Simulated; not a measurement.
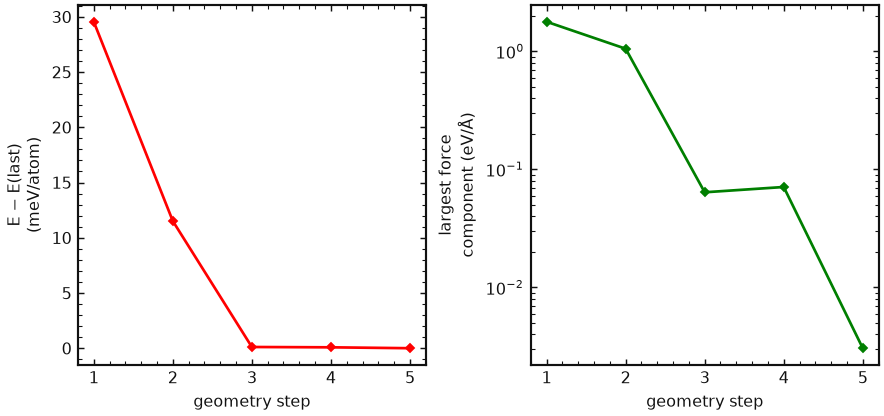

History of a geometry optimisation. The run: Si$_{3}$N$_{4}$ (P31c, 28 atoms in the cell), by DFT, PBE, plane-wave PAW, default files, scalar-relativistic; cutoff 420 eV, 4×4×4 k-mesh, Fermi–Dirac smearing of 0.02 eV. Only the atoms move.

The optimisation met its thresholds at geometry 5, counting the start as the first. The energy fell by about 30 meV/atom from the first step to the last. The largest force component goes from about 1.8 eV/Å at the start to 3 × 10⁻³ eV/Å at the end.

Run time: the run behind this (28 atoms in its input) took 64 s on one thread (processor not recorded). The program was a development build.
